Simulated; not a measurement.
## Al3Ni5: 6 runs along one coordinate

System: Al3Ni5 (Amm2, 8 atoms in the cell).
Method: DFT PBEsol, scalar-relativistic, plane waves, PAW, no spin polarisation.

The 6 runs differ only in the geometry, by a shift of atoms along one path in a fixed cell. The shift s is measured from run 4: Ni6 moves along the Cartesian direction (−1.00, −0.10, 0.00), and Al1, Al2, Al3, Ni4, Ni5, Ni7 and Ni8 with it in fixed proportion. The structure derives from a Materials Project entry.

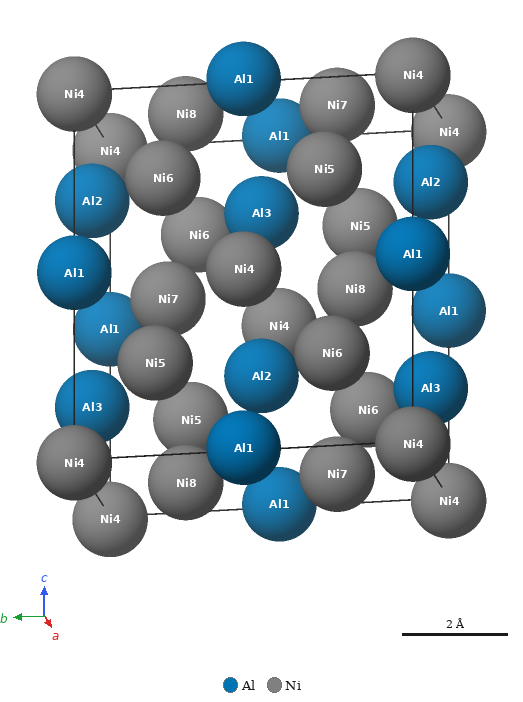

Figure 1. The structure of run 4 (spheres-only view of the cell 2 times as large as that of the calculation, set on its symmetry axes, seen at an oblique angle; atoms are numbered from 1 in the order of the input). An atom can appear more than once, as a periodic image.

## Input of run 4
```yaml
crystal:
  lattice:
    - [3.2933322733, -3.6919375996, 0.0]
    - [3.2933322733, 3.6919375996, 0.0]
    - [0.0, 0.0, 3.7203545688]
  atoms:
    - { symbol: Al, position: [0.5078035974, 0.4921964026, 0.0] }
    - { symbol: Al, position: [0.77926648, 0.22073352, 0.5] }
    - { symbol: Al, position: [0.2198887224, 0.7801112776, 0.5] }
    - { symbol: Ni, position: [-0.007822992, 0.007822992, 0.0] }
    - { symbol: Ni, position: [0.012329677, 0.5103333841, 0.0] }
    - { symbol: Ni, position: [0.4896666159, -0.012329677, 0.0] }
    - { symbol: Ni, position: [0.2775511656, 0.2749234484, 0.5] }
    - { symbol: Ni, position: [0.7250765516, 0.7224488344, 0.5] }
basis:
  ecutwfc: 420
kpoints:
  mp_grid: { grid: [8, 8, 10] }
hamiltonian:
  xc: pbesol
scf:
  occupations: { method: gaussian, width: 0.15 }
output:
  forces: true
  stress: true
  eigenvalues: true
```

Command:
```bash
dft run input.yaml --threads 2 --pin off --max-ram 5120MiB --backend cpu --events-out ev --progress --plain --runs-dir out
```

Run 2 differs from it as follows:
```diff
-    - { symbol: Al, position: [0.5078035974, 0.4921964026, 0.0] }
-    - { symbol: Al, position: [0.77926648, 0.22073352, 0.5] }
-    - { symbol: Al, position: [0.2198887224, 0.7801112776, 0.5] }
-    - { symbol: Ni, position: [-0.007822992, 0.007822992, 0.0] }
-    - { symbol: Ni, position: [0.012329677, 0.5103333841, 0.0] }
-    - { symbol: Ni, position: [0.4896666159, -0.012329677, 0.0] }
-    - { symbol: Ni, position: [0.2775511656, 0.2749234484, 0.5] }
-    - { symbol: Ni, position: [0.7250765516, 0.7224488344, 0.5] }
+    - { symbol: Al, position: [0.5026011991, 0.4973988009, 0.0] }
+    - { symbol: Al, position: [0.7795480792, 0.2204519208, 0.5] }
+    - { symbol: Al, position: [0.2201703216, 0.7798296784, 0.5] }
+    - { symbol: Ni, position: [-0.002607664, 0.002607664, 0.0] }
+    - { symbol: Ni, position: [0.0041098923, 0.5034444614, 0.0] }
+    - { symbol: Ni, position: [0.4965555386, -0.0041098923, 0.0] }
+    - { symbol: Ni, position: [0.2766752599, 0.2757993541, 0.5] }
+    - { symbol: Ni, position: [0.7242006459, 0.7233247401, 0.5] }
```

## Results, with one run withheld

| run | shift s of Ni6 (Å) | free energy per atom, from the lowest run given (meV) | pressure (GPa) | force along the path (eV/Å) |
| --- | --- | --- | --- | --- |
| 1 | −0.2750 | 24.50 | 0.75 | 2.201 |
| 2 | −0.0500 | ? | ? | ? |
| 3 | −0.0250 | 0.00 | 0.07 | −0.495 |
| 4 | 0.0000 | 1.94 | 0.12 | −0.750 |
| 5 | 0.0500 | 8.28 | 0.29 | −1.286 |
| 6 | 0.0750 | 12.74 | 0.41 | −1.573 |

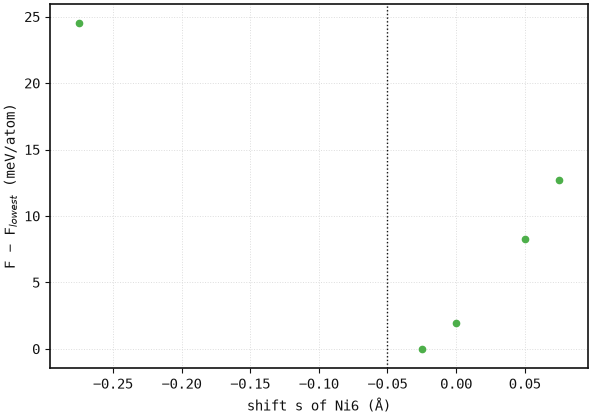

Figure 2. Free energy per atom of the runs given; the dotted line marks run 2.

What should run 2 give?

A cubic polynomial in the coordinate, fitted to the 5 runs given, misses them by at most 0.01 meV per atom. With x = s + 0.0350, it reads F = −0.53455 + 47.389 x + 655.32 x² + 96.83 x³ (meV per atom). At run 2 it gives −1.10 meV per atom, and the run itself gives −1.16. The slope of the fit gives a force −dF/ds of −0.222 eV/Å along the path (summed over the atoms that move), and the printed forces give −0.246 eV/Å. The fit has its minimum at s = −0.0715 Å.

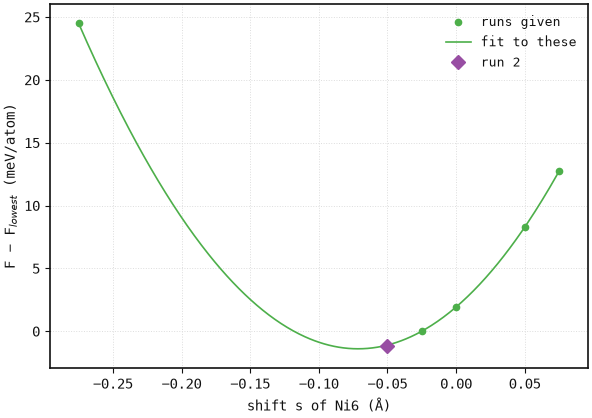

Figure 3. The fit and the withheld run.

## Output, shortened to warnings, some set-up lines, iterations and results (run 2)
```
Basis set: ecut = 420 eV, 1779 PW (Γ), exchange–correlation on 72×72×50 points (8 copies of the dense FFT grid, shifted against one another)
Symmetry: 4 space group operations
k-points: 126 of 640 (time reversal used)
Initial density: superposition of atomic densities (neutral atoms: chi_scale 0, normalization atom), corrected by the library's trained network
[...]
SCF iter   1: F=—  HF=-30603.187808 eV  |F-HF|=—  |Δ(HF+E_count)|=         —  Δρ=2.49e-2  dr2=3.38e-1  ethr=1.77e-3  ⟨swp⟩=6.8  Hψ=28995  notcnv=0  defer=27
SCF iter   2: F=—  HF=-30603.142425 eV  |F-HF|=—  |Δ(HF+E_count)|=   4.54e-2  Δρ=6.22e-3  dr2=2.68e-2  ethr=3.41e-4  ⟨swp⟩=3.0  Hψ=14869  notcnv=0  defer=398
SCF iter   3: F=—  HF=-30603.138968 eV  |F-HF|=—  |Δ(HF+E_count)|=   3.46e-3  Δρ=1.68e-3  dr2=2.77e-3  ethr=2.71e-5  ⟨swp⟩=1.0  Hψ=7198  notcnv=0  defer=398
SCF iter   4: F=—  HF=-30603.138479 eV  |F-HF|=—  |Δ(HF+E_count)|=   4.89e-4  Δρ=3.41e-4  dr2=8.33e-5  ethr=2.80e-6  ⟨swp⟩=2.1  Hψ=10456  notcnv=0  defer=398
SCF iter   5: F=—  HF=-30603.138620 eV  |F-HF|=—  |Δ(HF+E_count)|=   1.41e-4  Δρ=9.44e-5  dr2=9.73e-6  ethr=8.41e-8  ⟨swp⟩=2.2  Hψ=12156  notcnv=0  defer=398
SCF iter   6: F=—  HF=-30603.138618 eV  |F-HF|=—  |Δ(HF+E_count)|=   1.82e-6  Δρ=5.20e-5  dr2=2.72e-6  ethr=9.83e-9  ⟨swp⟩=2.0  Hψ=10553  notcnv=0  defer=398
SCF iter   7: F=-30603.138618 eV  HF=-30603.138618 eV  |F-HF|=9.60e-8  |Δ(HF+E_count)|=   3.18e-7  Δρ=1.23e-5  dr2=9.48e-8  ethr=1.01e-10  ⟨swp⟩=8.8  Hψ=35466  notcnv=0
SCF 1 converged in 7 iterations: F = -30603.138618 eV  dr2 = 9.48e-8
SCF converged after 7 iterations
Free energy (F): -30603.138618 eV
Harris-Foulkes:  -30603.138618 eV  (|F-HF|=9.60e-8)
Internal energy: -30603.095763 eV  (E = F + TS)
E sigma→0 (E₀):  -30603.117191 eV
Entropy (-TS):   -0.042854 eV (-5.357 meV/atom)
Fermi energy:    15.317948 eV
--- Per-component energies (eV) ---
  E_band       = -1591.407974
  E_kinetic    = 1505.069847
  E_local      = -21188.882213  (includes V_loc(G=0)·N_el)
  E_nonlocal   = 3217.815787
  E_hartree    = 9081.368656
  E_xc         = -548.199041
  E_vxc        = -644.011061  (∫ρ·V_xc dr)
  E_paw        = -9347.496729  (= ΣΔE_a)
  E_vpaw       = -2644.129505  (= ΣTr[D̂ρ^β])
  E_aug_tail   = 0.002306  (compensation charges beyond the density's cutoff)
  E_ewald      = -13323.818236
  E_core_change = 1.043861  (= ΣΔE_core)
  E_smearing   = -0.042854  (= −TS)
  E_closure    = -0.000000  (closes the sum)
  Σ components = -30603.138618   (vs F -30603.138618, Δ=0.00e0)
--- Forces (eV/Å), atoms counted from 1 ---
  atom   1  Al     0.00000000     0.03004808     0.00000000
  atom   2  Al     0.00000000     0.00063716     0.00000000
  atom   3  Al     0.00000000    -0.00395570     0.00000000
  atom   4  Ni     0.00000000    -0.06536045     0.00000000
  atom   5  Ni    -0.08455396     0.00832922     0.00000000
  atom   6  Ni     0.08455396     0.00832922     0.00000000
  atom   7  Ni    -0.00040143     0.01098918     0.00000000
  atom   8  Ni     0.00040143     0.01098918     0.00000000
  max |Σ_I F_I| component: 5.89e-6 eV/Å
--- Stress (GPa, compression-positive) ---
       -0.086194       0.000000       0.000000
        0.000000       0.097704       0.000000
        0.000000       0.000000       0.103078
  P = ⅓ Tr σ = 0.0382 GPa (0.382 kbar)
```

Notes: The run has no spin polarisation, so a magnetic state may lie lower.

Cost: 6 timed runs behind this (PBEsol single point; inputs of 8 atoms) took 20 to 23 s of wall time each (median 21 s), on 2 threads of Intel Xeon Platinum 8488C (Sapphire Rapids). The hosts were shared, and the program was a development build.
